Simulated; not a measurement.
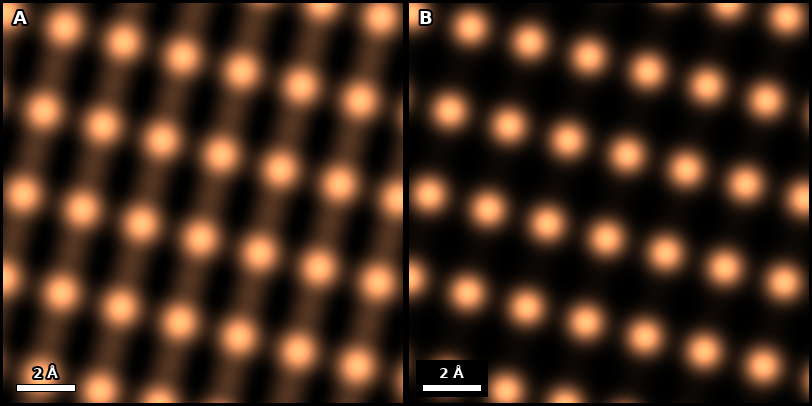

Two simulated images of the same area of AlIr (Pm-3m, No. 221) along [110], with a probe of 1.04 Å. One is incoherent Z contrast (Z^1.8 per atom), the other the projected potential of neutral atoms blurred by the probe (iDPC-like, thin sample). Brightness is counted from the darkest point of the image. Structure used: coordinates from a relaxation with the program, DFT PBE, scalar-relativistic, plane waves, PAW.

Which panel is which, and how can one tell?

B is the Z-contrast image and A the potential image. The columns of 1 Al per repeat reach about 4 % of the brightest peak (1 Ir) in B but about 26 % in A, mainly since the potential grows much more slowly with atomic number. The Al columns show clearly in A alone.

Cost: a run of the PBE cell relaxation behind this (2 atoms in its input) took 6 s (wall time) on 2 threads of Intel Xeon Platinum 8559C (Emerald Rapids), with a peak memory of 0.48 GiB. The host was shared, and the program was a development build.
